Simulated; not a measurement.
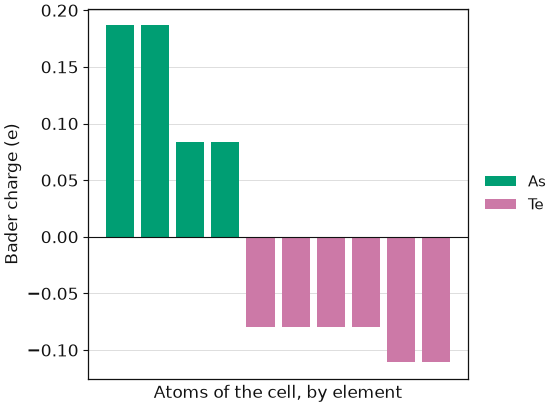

Bader charges of the atoms (positive: electrons lost).

System: Te₃As₂, space group C2/m, 10 atoms in the cell, a database entry, rescaled; a = 4.00 Å, b = 7.42 Å, c = 9.85 Å, α = 85.08°, β = 90.00°, γ = 105.64°.

DFT with PBE, PAW plane waves, no spin polarisation, 7×7×3 k mesh, 420 eV cutoff, Fermi-Dirac smearing of 0.1 eV.

**What are the charges by element?**

The Bader charges are As from +0.08 to +0.19 e and Te −0.09 e. Electrons move from As to Te, 0.5 e a cell.

The atoms aren't at rest in this cell (largest force 0.3 eV/Å), so the relaxed material can differ.

Time and hardware: the run behind this (10 atoms in its input) took 3.6 min (wall time) on one thread (processor not recorded). The program was a development build.
